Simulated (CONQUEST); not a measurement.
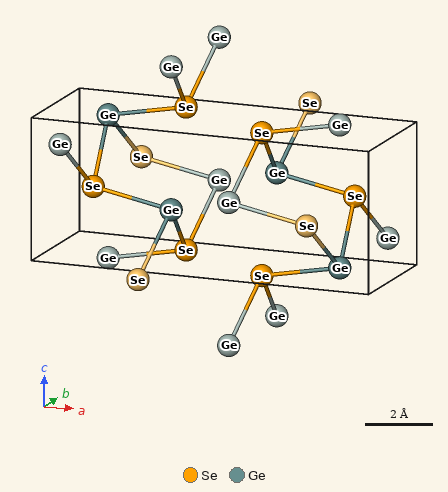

*The structure as given in the input (ball-and-stick view of the cell of the calculation, set on other vectors, seen slightly off an axis; neighbours outside the cell are drawn fainter).*

Single-point calculation at one volume of an equation of state, with input and output: GeSe

GeSe (Pnma, 8 atoms in the cell), computed with Kohn-Sham DFT of a periodic cell, LDA, PseudoDojo NC LDA, no spin polarisation (CONQUEST 1.3).

The structure derives from an entry of the Crystallography Open Database. It belongs to a series of runs on one base structure; here: volume scaled by 1.06.

## The input
```
IO.Title GeSe
IO.Coordinates coords.dat
IO.FractionalAtomicCoords T
IO.Iprint 2
IO.Iprint_init 1
General.NumberOfSpecies 2
General.PseudopotentialType hamann
AtomMove.TypeOfRun static
AtomMove.FullStress T
Grid.PointsAlongX 36
Grid.PointsAlongY 48
Grid.PointsAlongZ 108
DM.SolutionMethod diagon
Diag.MPMesh T
Diag.GammaCentred T
Diag.MPMeshX 7
Diag.MPMeshY 6
Diag.MPMeshZ 3
Diag.kT 0.00183747
minE.SCTolerance 1e-6
SC.MaxIters 100
IO.AtomChargeOutput T
%block ChemicalSpeciesLabel
1 78.960 Se
2 72.610 Ge
%endblock
```

Launched with:
```bash
Conquest
```

## The program's output
```
Simulation cell dimensions:     7.3603 a0 x     8.4393 a0 x    20.7901 a0

      Atomic coordinates (a0)
         Atom         X         Y         Z  Species
            1    1.8401    4.2450    3.0769        1
            2    1.8401    8.4140   13.4720        1
            3    5.5203    0.0253    7.3181        1
            4    5.5203    4.1943   17.7131        1
            5    1.8401    0.8946   18.2745        2
            6    1.8401    3.3251    7.8794        2
            7    5.5203    5.1142   12.9106        2
            8    5.5203    7.5448    2.5156        2

         Monkhorst-Pack mesh:   7 x   6 x   3 gamma-centred
        This calculation includes non-local pseudopotentials,
         with a maximum core radius of      7.01066423

    Job title: GeSe
    Job to be run: static calculation

    Ground state search:
      Support functions represented with PAO basis
      1:1 PAO to SF mapping
      Non-spin-polarised electrons
      Solving for the K matrix using diagonalisation
      Using Fermi-Dirac smearing

    Integration grid size:     36 x   48 x  108

    Integration grid spacing:  0.204 a0 x 0.176 a0 x 0.193 a0

    Number of species:  2
    --------------------------------------------------------
    |   #  mass (au)  Charge (e)  SF Rad (a0)  NSF  Label  |
    --------------------------------------------------------
    |   1     78.960      16.000        6.747   18  Se     |
    |   2     72.610      14.000        7.360   18  Ge     |
    --------------------------------------------------------
          SCF tolerance:                 0.00000100
          SCF iterations:               100

    LibXC version:  6. 2. 2
    Using the LDA functional Slater exchange
    Using the LDA functional Perdew & Wang

           radial cut-off to be used is taken to be max PAO cut-off radius for this species:    6.366323

           greatest ang. mom. for making density from PAOs:  2

           radial cut-off to be used is taken to be max PAO cut-off radius for this species:    7.010664

           greatest ang. mom. for making density from PAOs:  2
    Minimum blocs/proc is     2916. Maximum blocs/proc is     2916
    set_atom_dens: In set_atomic_density, electrons :     120.000000000000
 matrix_size & matrix_size_padH =          144         144

    Screened ion int: energy:    -651.493513488756 Ha

    new_SC_potl: Starting.  Tolerance:  0.10000E-05

    PulayMixSC: Starting Pulay mixing, A_up =  0.500 A_dn =  0.500
    PulayMixSC: Spin non-polarised calculation.
          Harris-Foulkes Energy            :      -841.649391759523496 Ha
          GroundState Energy (E-(1/2)TS)   :      -841.649391768020223 Ha
          Free Energy (E-TS)               :      -841.649391776517064 Ha
          DFT Total Energy                 :      -841.592748189426857 Ha
          Total number of electrons        :       120.000000000003112
    PulayMixSC: Pulay iteration     1 residual:              0.86113E-03
          Harris-Foulkes Energy            :      -841.624795216865778 Ha
          GroundState Energy (E-(1/2)TS)   :      -841.624796181822376 Ha
          Free Energy (E-TS)               :      -841.624797146778974 Ha
          DFT Total Energy                 :      -841.616084329951150 Ha
          Total number of electrons        :       120.000054412171281
    PulayMixSC: Pulay iteration     2 residual:              0.36087E-03
          Harris-Foulkes Energy            :      -841.621781544980763 Ha
          GroundState Energy (E-(1/2)TS)   :      -841.621781776089620 Ha
          Free Energy (E-TS)               :      -841.621782007198590 Ha
          DFT Total Energy                 :      -841.619740181540465 Ha
          Total number of electrons        :       120.000081174754769
    PulayMixSC: Pulay iteration     3 residual:              0.15099E-03
          Harris-Foulkes Energy            :      -841.621012916772997 Ha
          GroundState Energy (E-(1/2)TS)   :      -841.621013357973879 Ha
          Free Energy (E-TS)               :      -841.621013799174875 Ha
          DFT Total Energy                 :      -841.620840898682331 Ha
          Total number of electrons        :       120.000100657262990
    PulayMixSC: Pulay iteration     4 residual:              0.40644E-04
          Harris-Foulkes Energy            :      -841.620959197390789 Ha
          GroundState Energy (E-(1/2)TS)   :      -841.620959584753223 Ha
          Free Energy (E-TS)               :      -841.620959972115656 Ha
          DFT Total Energy                 :      -841.620945098801599 Ha
          Total number of electrons        :       120.000105186387728
    PulayMixSC: Pulay iteration     5 residual:              0.10916E-04
          Harris-Foulkes Energy            :      -841.620954294675130 Ha
          GroundState Energy (E-(1/2)TS)   :      -841.620954685476249 Ha
          Free Energy (E-TS)               :      -841.620955076277369 Ha
          DFT Total Energy                 :      -841.620954053213495 Ha
          Total number of electrons        :       120.000106126657897
    PulayMixSC: Pulay iteration     6 residual:              0.26680E-05
          Harris-Foulkes Energy            :      -841.620953639777326 Ha
          GroundState Energy (E-(1/2)TS)   :      -841.620954030620965 Ha
          Free Energy (E-TS)               :      -841.620954421464603 Ha
          DFT Total Energy                 :      -841.620953634727698 Ha
          Total number of electrons        :       120.000107768723268
    PulayMixSC: Pulay iteration     7 residual:              0.56819E-06
    PulayMixSC: Reached SCF tolerance of  0.56819E-06 after      7 iterations
      | Number of electrons      =       120.000108
      |* band energy as 2Tr[K.H] =      -136.591732975442085 Ha
      |  screened ion-ion energy =      -651.493513488755639 Ha
      |  Ha correction           =         2.171990528292071 Ha
      |  XC correction           =       -55.707700917958924 Ha
      | GS Energy as E-(1/2)TS   =      -841.620954030620965 Ha
      | Free Energy as E-TS      =      -841.620954421464603 Ha
      |* Harris-Foulkes energy   =      -841.620953639777326 Ha
      |* DFT total energy        =      -841.620953634727698 Ha
      |  estimated accuracy      =        -0.000000005049628 Ha

    force: Forces on atoms (Ha/a0)
    force:  Atom   X              Y              Z
    force:     1   0.0000000000   0.0023258364  -0.0012987808
    force:     2   0.0000000000  -0.0023258364  -0.0012987808
    force:     3  -0.0000000000   0.0023258364   0.0012987808
    force:     4  -0.0000000000  -0.0023258364   0.0012987808
    force:     5   0.0000000000   0.0031443478  -0.0022016610
    force:     6   0.0000000000  -0.0031443478  -0.0022016610
    force:     7  -0.0000000000   0.0031443478   0.0022016610
    force:     8  -0.0000000000  -0.0031443478   0.0022016610

    force: Maximum force :        0.00314435(Ha/a0) on atom         5 in y direction
    force: Force Residual:        0.00330383 Ha/a0
    force: Total stress:          3.50067762     0.00000000     0.00000000 GPa
                             0.00000000     4.08754403    -0.00000000
                            -0.00000000    -0.00000000     3.16051442
    force: Average pressure:     -3.58291202 GPa

    force: Finished force
    get_E_and_F: Change in energy during last step of electronic optimisation:  0.65490E-06

    BIBLIOGRAPHY: Please consider citing the following references in the conquest.bib file

    CONQUEST:         Bowler2002pt, Miyazaki2004, Nakata2020
    Basis:            Bowler2019
    DM:               Bowler:2006xr
    Pseudopotentials: Hamann2013, Bowler2019
    XC references from LibXC:
      P. A. M. Dirac.,  Math. Proc. Cambridge Philos. Soc. 26, 376 (1930)
```

## File coords.dat
```
    7.3603339325     0.0000000000     0.0000000000
    0.0000000000     8.4393357654     0.0000000000
    0.0000000000     0.0000000000    20.7900531754
8
  0.2500000000   0.5030000000   0.1480000000 1 T T T
  0.2500000000   0.9970000000   0.6480000000 1 T T T
  0.7500000000   0.0030000000   0.3520000000 1 T T T
  0.7500000000   0.4970000000   0.8520000000 1 T T T
  0.2500000000   0.1060000000   0.8790000000 2 T T T
  0.2500000000   0.3940000000   0.3790000000 2 T T T
  0.7500000000   0.6060000000   0.6210000000 2 T T T
  0.7500000000   0.8940000000   0.1210000000 2 T T T
```

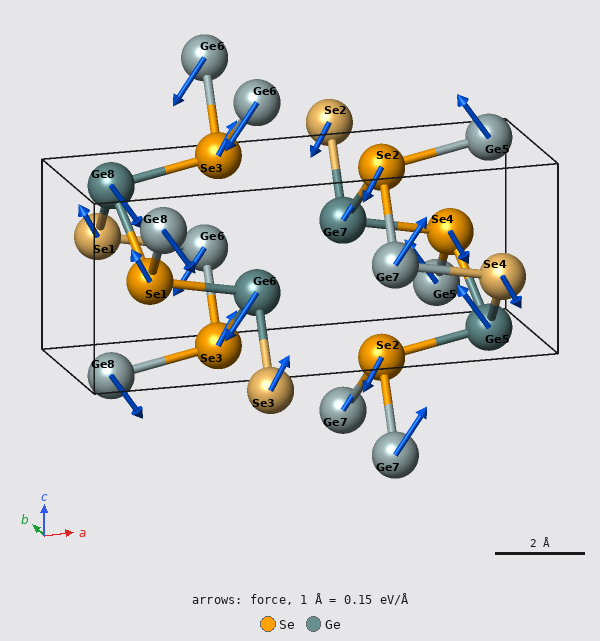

*Forces on the atoms as blue arrows (ball-and-stick view of the cell of the calculation, set on other vectors, seen slightly off an axis; neighbours outside the cell are drawn fainter; atoms are numbered from 1 in the order of the input).*

The largest act on all 4 Ge atoms (0.20 eV/Å); all 4 Se atoms (0.14 eV/Å). The geometry is not a stationary point of this energy.

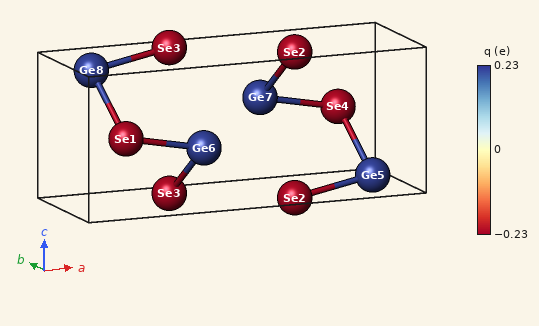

*Mulliken charges, as the colour of each atom (ball-and-stick view of the cell of the calculation, set on other vectors, seen slightly off an axis; atoms are numbered from 1 in the order of the input).*

By element: Se −0.22 and Ge +0.22 e.

## Summary

```tsv
quantity	value
outcome	converged
space group (tolerance 0.01 Å)	Pnma (62)
electrons treated	120
free energy	−22901.6729 eV
Fermi energy	−4.577 eV
gap on the k-point mesh	0.72 eV
pressure	−3.58 GPa
largest force (length of the vector)	0.197 eV/Å
hardware	1 thread of Intel Xeon (Granite Rapids), 96 GiB of memory available, shared host
wall time	65 s
peak memory	1.2 GiB
```
